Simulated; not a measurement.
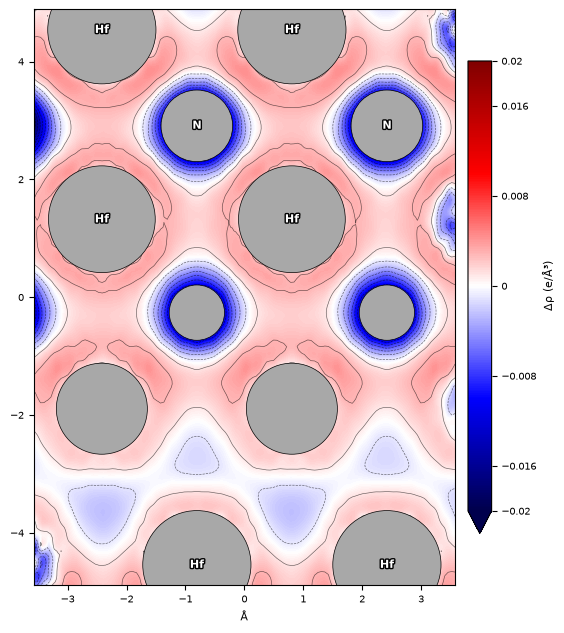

Hf3N2. Difference of the valence pseudo-densities of two functionals at the same geometry, on the (111) plane of the calculation cell: PBEsol less PBE.

Both computed with an electronic-structure code (plane waves, PAW), on the same k-point mesh. Grey discs cover the atomic cores.

```cif
data_structure
_symmetry_space_group_name_H-M 'P 1'
_symmetry_Int_Tables_number 1
_cell_length_a 3.2255
_cell_length_b 8.0150
_cell_length_c 3.2255
_cell_angle_alpha 101.608
_cell_angle_beta 60.000
_cell_angle_gamma 101.608
_cell_volume 70.24
loop_
_atom_site_label
_atom_site_type_symbol
_atom_site_fract_x
_atom_site_fract_y
_atom_site_fract_z
_atom_site_occupancy
Hf1 Hf 0.77929 0.33786 0.77929 1
Hf2 Hf 0.22071 0.66214 0.22071 1
Hf3 Hf 0.00000 0.00000 0.00000 1
N1 N 0.61149 0.83448 0.61149 1
N2 N 0.38851 0.16552 0.38851 1
```

Q: Where does the change of functional move the electrons?

A: Against PBE, PBEsol gives less density around N (−0.005 e/Å³ on average at 0.8 Å from the nucleus).

Wall times with 5 atoms in the input: PBE cell relaxation, 2.3 min on 2 threads of AMD EPYC 7R43 (Zen 3); PBEsol single point, 3.7 min on one thread of Intel Xeon Platinum 8259CL (Skylake/Cascade Lake). This isn't a like-for-like benchmark. The hosts were shared, and the program was a development build.
